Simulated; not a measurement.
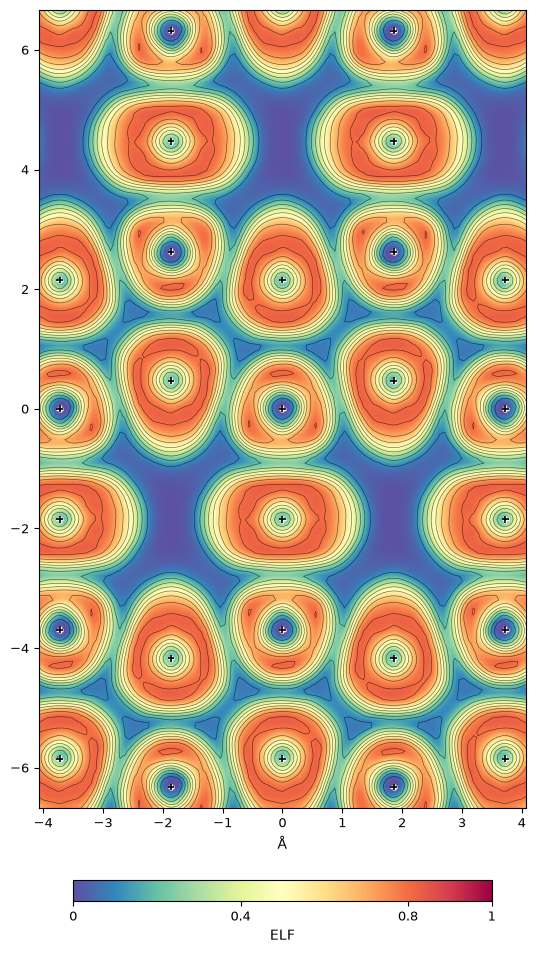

The electron localisation function on a plane through atoms (crosses mark nuclei in the plane).

Computed with DFT, HSE06, plane waves, PAW.

Candidates:
A. Ta2O5, a = 3.72 Å, b = 12.64 Å, c = 3.74 Å, α = 90.00°, β = 90.00°, γ = 90.00°. Space group Cmmm; a cell that goes back to a database of computed crystals (as listed there, or changed since), not necessarily the ambient phase; started from the database structure prototype, which need not be the ambient phase; changed on purpose from its base cell (hydrostatic strain -3.0%); computed pressure about 25 GPa in this cell.
B. SiO2, a = 4.77 Å, b = 4.77 Å, c = 5.46 Å, α = 90.00°, β = 90.00°, γ = 120.00°. Space group P3₁21; a cell that goes back to a database of computed crystals (as listed there, or changed since), not necessarily the ambient phase; started from the database structure prototype, which need not be the ambient phase; changed on purpose from its base cell (epitaxial xy strain -3.0%); computed pressure about 2 GPa in this cell.

**Which candidate gave the map?**

Candidate A: Ta2O5 on the (001) plane of the conventional cell, which holds Ta and O. Ta–O (1.85 Å): the ELF peaks at about 0.80 in the valence shell of O, 0.6 Å from its nucleus, and drops to about 0.25 between the two atoms (no localised pair shows between them). Ta–O (1.92 Å): the ELF peaks at about 0.80 in the valence shell of O, 0.6 Å from its nucleus, and drops to about 0.25 between the two atoms: no localised pair shows between them.

Time and hardware: of two timed runs behind this (HSE06 single point; inputs of 7 to 9 atoms), the shorter needed 37 s of wall time and the longer 42 s, on one NVIDIA H100 GPU, with 2 threads of AMD EPYC 7R13 (Zen 3). The hosts were shared with other jobs. The program was a development build.
